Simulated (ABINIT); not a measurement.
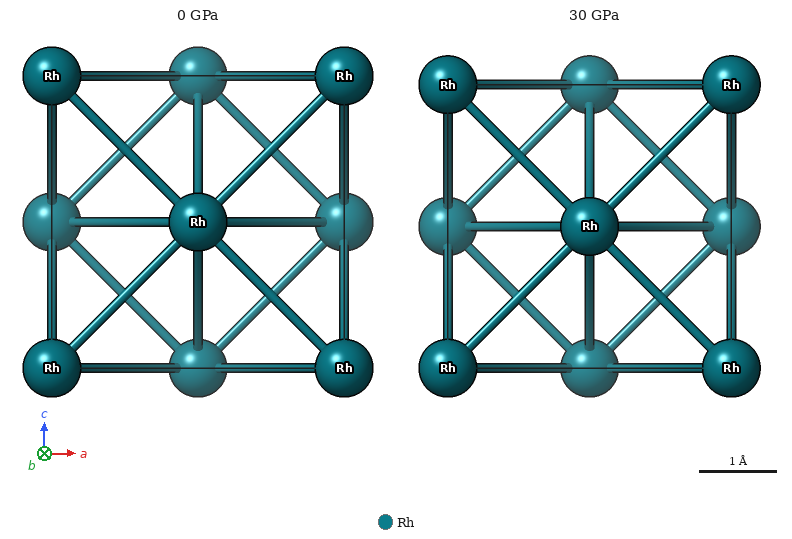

Crystalline Rh (set up in Fm-3m), relaxed (cell and atoms) at several target pressures. The picture shows the first and the last member. Style: ball-and-stick. Shown: the conventional cell (4 times the calculation's cell), along the b axis. Lengths and directions refer to the drawn axes.

Computed with ABINIT 10.8.3: PBE, JTH PAW PBE v2.0. (plane-wave cutoff 435.4 eV; k-point mesh 12 × 12 × 12; occupations fermi-dirac; smearing width 0.05 eV; no spin polarisation)

```
pressure (GPa)  volume (Å³/atom)  a (Å)
             0            14.040  3.829
             5                 ?      ?
            10            13.564  3.786
            20            13.157  3.747
            30            12.812  3.714
```

> Estimate the missing row from the others, and compare with the calculation.

Murnaghan's form V = V₀(1 + B′P/B₀)^(−1/B′), with V₀ = 14.040 Å³ from the row at zero pressure, fits the other rows with B₀ = 268 GPa and B′ = 4.22 (largest miss 0.002 Å³). At 5 GPa it gives 14.040 × (1 + 4.22 × 5/268)^(−1/4.22) = 13.790 Å³ per atom. The calculation gives 13.792 Å³/atom (a = 3.807 Å). The estimate is 0.002 Å³/atom too low. From the first member to the last: Rh–Rh 2.708 → 2.627 Å.

The whole series:

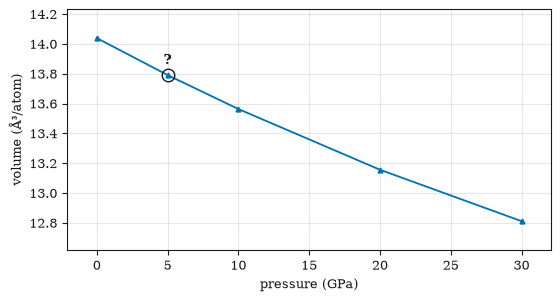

Whether another phase lies lower wasn't checked.

Cost: 5 timed runs behind this (PBE cell relaxation) needed 24 to 32 s of wall time each (median 26 s), on one thread of Arm Neoverse V1. Launch command: `abinit run.abi > log 2>&1`. The hosts were shared with other jobs, which can slow a run.
